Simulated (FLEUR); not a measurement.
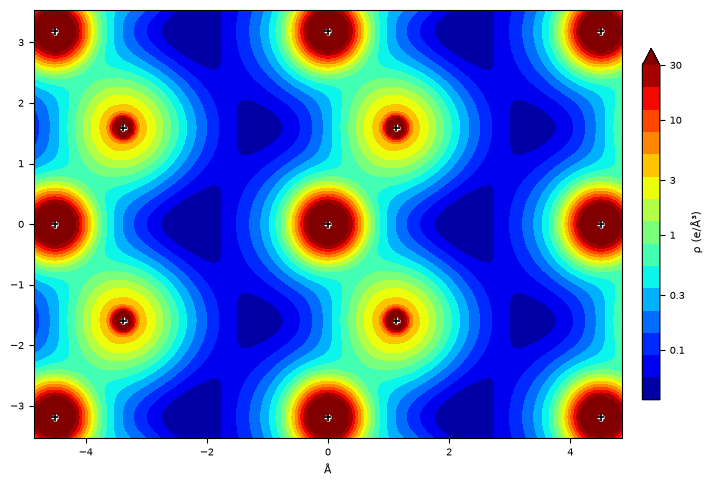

The total electron density on a plane through atoms (crosses mark nuclei in the plane).

Theory: Kohn-Sham DFT of a periodic cell, PBE, all-electron (FLEUR MaX-R8.1 (later development tree)).

Candidates:
A. GaN, a = 4.51 Å, b = 4.51 Å, c = 4.51 Å, α = 90.00°, β = 90.00°, γ = 90.00°. Space group F-43m; a cell that goes back to a database of computed crystals (as listed there, or changed since), not necessarily the ambient phase.
B. Ta₂C, a = 3.11 Å, b = 3.11 Å, c = 4.95 Å, α = 90.00°, β = 90.00°, γ = 120.00°. Space group P-3m1.
C. SiC, a = 3.08 Å, b = 3.08 Å, c = 5.05 Å, α = 90.00°, β = 90.00°, γ = 120.00°. Space group P6₃mc; not relaxed (largest force 0.8 eV/Å).

> Which candidate gave the map?

Candidate A: GaN on the (011) plane of the conventional cell, which holds Ga and N. Ga–N (1.95 Å): the density is about 0.73 e/Å³ at the midpoint.

Timing: 3 timed runs behind this (PBE single point; inputs of 2 to 4 atoms) took 71 s to 4.8 min of wall time each, on one thread of Arm Neoverse V1. Launch command: `inpgen -f crystal.txt -profile fastHighL; fleur_MPI`. The hosts were shared, so the times are rough.
